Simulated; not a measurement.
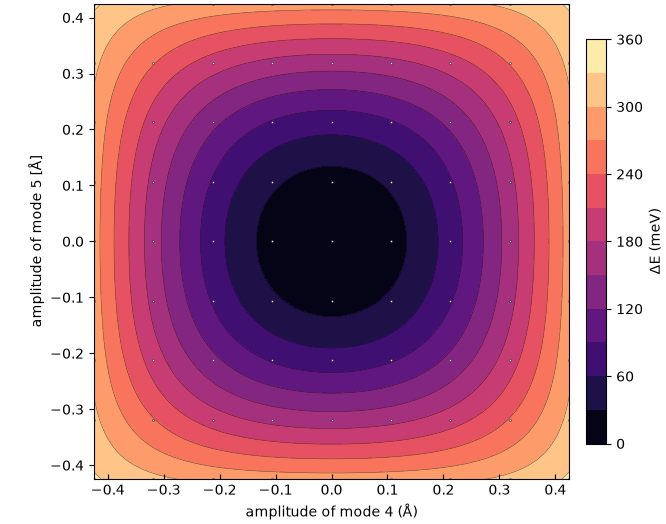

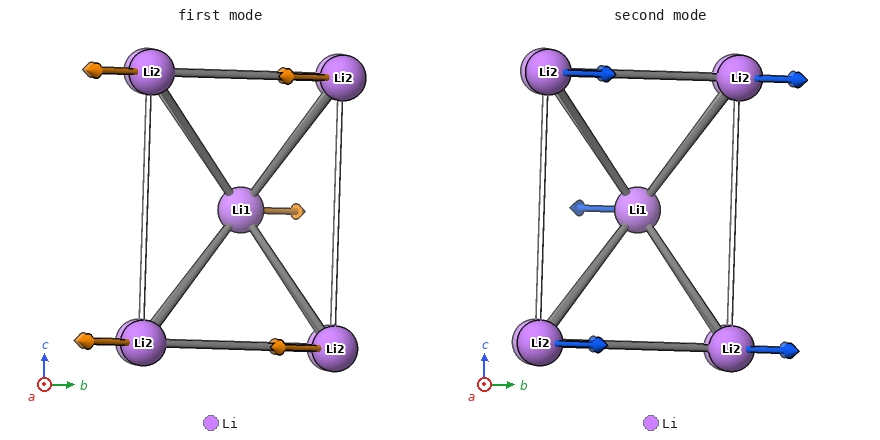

Energy landscape of Li (Fm-3m, No. 225; 2 atoms in the cell). 
- The energy is mapped over two normal modes frozen in (zone-centre modes of the 2-atom cell of this scan, which folds in the wave vector (0, 1/2, 1/2) of the primitive cell).
- First axis: amplitude of mode 4 (255 cm⁻¹), largest displacement. Second axis: amplitude of mode 5 (255 cm⁻¹), largest displacement.
- Nothing is relaxed (the cell and all other modes fixed).
- The grid has 9 × 9 points; 15 points were computed and 66 follow by symmetry.
- Points are written as (first, second).
- All energies are given in meV per cell relative to the lowest grid point.
- These are results of DFT PBEsol+D3(BJ), scalar-relativistic, plane waves, PAW, not measurements. Settings: cutoff 520 eV, k-mesh 16×16×10 in the order of the run's cell vectors, gaussian smearing 0.15 eV, no spin polarisation.

The picture shows filled contours, dots at the grid points. Between grid points the surface is interpolated. The second picture is the structure at the lowest point

Q: Summarise what can be read from the map.

A: The lowest grid point is at (0.000 Å, 0.000 Å). No other kind of well shows on this grid. The highest grid point, (−0.425 Å, −0.425 Å), lies 334 meV above the lowest.

The input of one point:

```yaml
crystal:
  lattice:
    - [0.0, -2.0954789853, -2.0954789853]
    - [0.0, 2.0954789853, -2.0954789853]
    - [4.1909579706, 0.0, 0.0]
  atoms:
    - { symbol: Li, position: [0.5, 0.5, 0.5] }
    - { symbol: Li, position: [0.0, 0.0, 0.0] }
basis:
  ecutwfc: 520.0
kpoints:
  mp_grid: { grid: [16, 16, 10] }
hamiltonian:
  xc: pbesol
  pseudopotentials: { kind: paw }
  dispersion: d3bj
scf:
  occupations: { method: gaussian, width: 0.15 }
output:
  forces: true
  stress: true
  eigenvalues: true
  write_density: true
  write_potential: true
  elf: true
  volumetric_format: npy
```

Time for the 15 points that were run: 4.7 min on 1 thread of Arm Neoverse N1, with other jobs on the host.
